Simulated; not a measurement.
# CaBr2: what the fields show

The calculation's input:

```
crystal:
  lattice:
    - [6.2717778541, 0.0, 0.0]
    - [0.0, 6.700286049, 0.0]
    - [0.0, 0.0, 4.1499331198]
  atoms:
    - { symbol: Ca, position: [0.0, 0.0, 0.0] }
    - { symbol: Ca, position: [0.5, 0.5, 0.5] }
    - { symbol: Br, position: [0.2450940865, 0.3503261628, 0.0] }
    - { symbol: Br, position: [0.7549059135, 0.6496738372, 0.0] }
    - { symbol: Br, position: [0.7450940865, 0.1496738372, 0.5] }
    - { symbol: Br, position: [0.2549059135, 0.8503261628, 0.5] }
basis:
  ecutwfc: 500
kpoints:
  mp_grid: { grid: [4, 4, 6] }
hamiltonian:
  xc: r2scan
scf:
  occupations: { method: gaussian, width: 0.02 }
output:
  forces: true
  stress: true
  eigenvalues: true
  write_density: true
  write_potential: true
  elf: true
  volumetric_format: npy
relax:
  adjacent_minimum: "off"
  f_tol: 0.01
  max_steps: 30
  cell: { stress_tol: 0.1, fix: [volume] }
```

Run with:

```sh
dft run input.yaml --threads 1 --pin off --max-ram 2560MiB --backend cpu --events-out ev --progress --plain --runs-dir out
```

Below, planes, directions and counts refer to the conventional cell (a = 6.27 Å, b = 6.72 Å, c = 4.14 Å, α = 90.00°, β = 90.00°, γ = 90.00°).

The fields are those of the run's last geometry, not of the input's.

Space group Pnnm; changed on purpose from its base cell (volume × 0.88, shape and atoms relaxed); computed pressure about 4 GPa in this cell.

All numbers below come from DFT r2SCAN, scalar-relativistic, plane waves, PAW.

In a PAW calculation such maps are meaningful between the atoms, not at the nuclei.

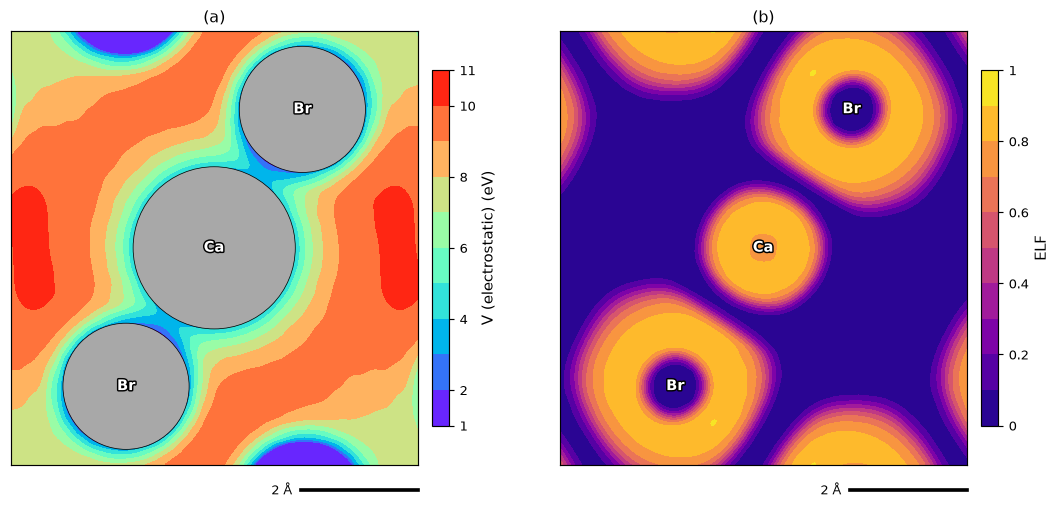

Figure 1. (a) electrostatic potential (local pseudopotential plus Hartree) felt by an electron; (b) electron localisation function on the (001) plane of the conventional cell. Grey discs cover the atomic cores in the potential map.

### Describe what can be read from this map.

The section cuts through Ca and Br sites.
Ca–Br (2.81 Å): the ELF is about 0.35 at the midpoint; an ionic contact with no shared pair.
The features right at Ca lie inside the PAW spheres, where the map follows smoothed inner orbitals and isn't to be read closely.
Outside the cores the potential energy rises away from the atoms and is highest about 2.7 Å from the nearest atoms; its zero is arbitrary.

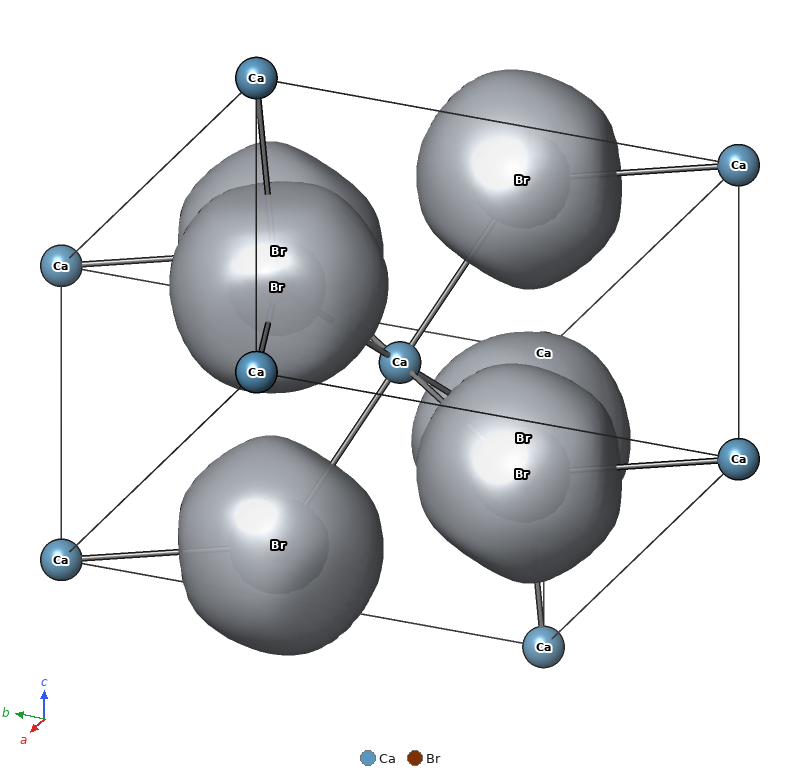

Figure 2. Isosurface of the electron localisation function at 0.7 (grey), seen at an oblique angle. Core shells and regions of very low density are left out. Sticks mark near contacts.

### Describe the localisation domains.

At this value the surface marks out four regions wrapped around Br (the valence shell of each), counted in one cell of 6 atoms. Any copies at cell faces, edges or corners count once.

### Does the calculation give a band gap?

It is gapped, with a Kohn–Sham gap of 4.9 eV at the computed k-points, an upper bound to the gap of this method.

The r2SCAN fixed-volume relaxation behind this (6 atoms in its input) took 79 s of wall time on one thread of Arm Neoverse V2, with a peak memory of 0.8 GiB. The host was shared, and the program was a development build.
